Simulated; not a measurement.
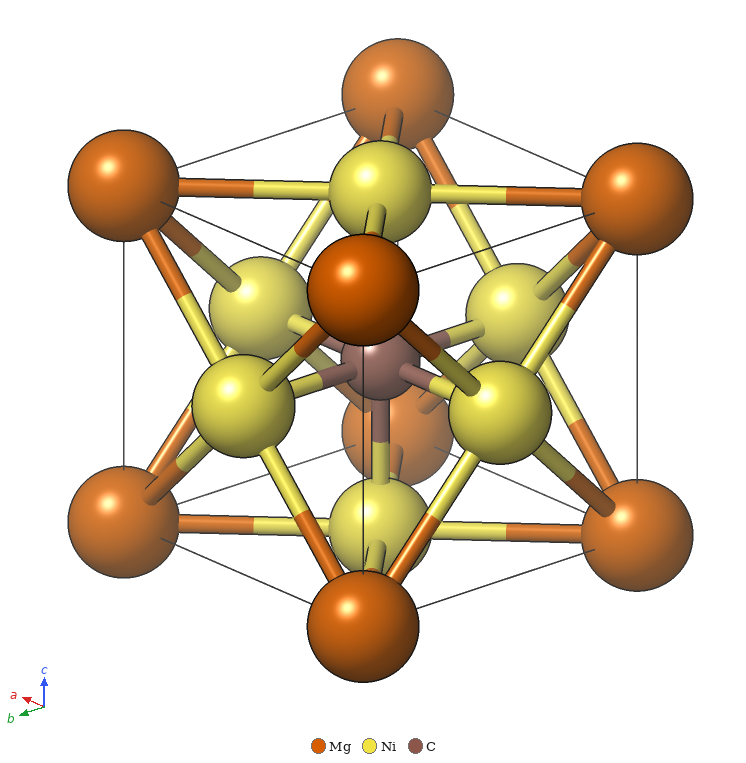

We look at a ball-and-stick model of the crystal from a general direction. The outline marks the conventional unit cell.

Cell: a = 3.78 Å, b = 3.78 Å, c = 3.78 Å, α = 90.00°, β = 90.00°, γ = 90.00°.

Bonds are drawn for C–Ni up to 2.38 Å, Mg–Ni up to 3.07 Å (cut-off distances).

The composition is MgNi$_{3}$C.

Q: Which space group does it belong to?

A: Pm-3m (No. 221), with Mg on 1a, Ni on 3c and C on 1b.

Q: What is the name of this structure type?

A: Cubic antiperovskite.

Q: Give the coordination environment of C.

A: Each C has six Ni in an octahedral arrangement at about 1.9 Å.

The structure was taken from a structure as deposited in the Crystallography Open Database. It was relaxed with DFT PBE+D3(BJ), scalar-relativistic, plane waves, PAW.

Run time: the PBE+D3(BJ) cell relaxation behind this (5 atoms in its input) needed 32 s on one thread (processor not recorded). The program was a development build.
